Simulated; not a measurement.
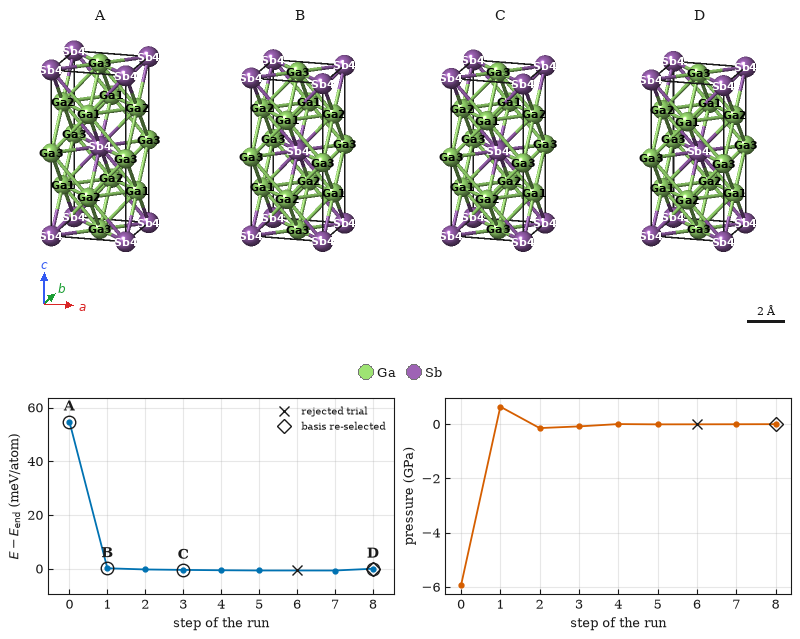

Frames of a relaxation of a crystal of Ga3Sb (set up in I4/mmm), marked on the history of the run. A ball-and-stick model of the conventional cell (2 times the calculation's cell), seen slightly off an axis. Lengths and directions refer to the drawn axes.

Case: dispersion relaxed: D3(BJ).

Method: DFT PBEsol+D3(BJ), scalar-relativistic, plane waves, PAW. (plane-wave cutoff 420 eV; k-point mesh 14 × 14 × 14; occupations gaussian; smearing width 0.1 eV; no spin polarisation; cell and atoms relaxed; force threshold 0.01 eV/Å; at most 60 steps)

### Describe the path.

The atoms keep their places relative to the cell (all moves are under 0.005 Å). The drawn cell changes as follows: a = b 4.318 → 4.186 Å (−3.0 %), c 9.521 → 8.949 Å (−6.0 %); the volume changes by −11.7 %. Some distances before and after: Ga1–Sb4 3.213 → 3.064 Å, Ga1–Ga3 3.213 → 3.064 Å, Ga3–Sb4 3.053 → 2.960 Å, Ga1–Ga2 3.053 → 2.960 Å. The space group stays I4/mmm (No. 139). The energy falls by 54.8 meV per atom in 6 accepted moves (8 points after the start). All forces vanish by symmetry, so only the cell relaxes. Pressure: −5.94 GPa at the start and 0.00 GPa at the end. The line search rejected the trial step at point 6 of the run, counted from 0. The SCF was repeated once at an unchanged geometry on a basis and grid sized afresh for the cell, which shifted the energy by 0.7 meV per atom at most. The run took 6 min on 1 thread of Intel(R) Xeon(R) Platinum 8259CL CPU @ 2.50GHz (Skylake/Cascade Lake) (shared host), peak memory 0.84 GiB. Energy changes below include the shifts from bases selected anew. From step 0 to 1: volume −12.5 %, energy −54.6 meV per atom. From step 1 to 3: volume +1.1 %, energy −0.6 meV per atom. From step 3 to 8: volume −0.1 %, energy +0.4 meV per atom.

```tsv
step	E − E(0), meV/atom	pressure, GPa	volume, Å³/atom	note
0	0.00	-5.94	22.186	
1	-54.60	0.64	19.408	
2	-55.05	-0.14	19.642	
3	-55.22	-0.08	19.624	
4	-55.34	0.00	19.601	
5	-55.43	-0.01	19.602	
6	-55.43	0.00	19.598	rejected
7	-55.44	0.00	19.601	
8	-54.78	0.00	19.601	same geometry, new basis
```
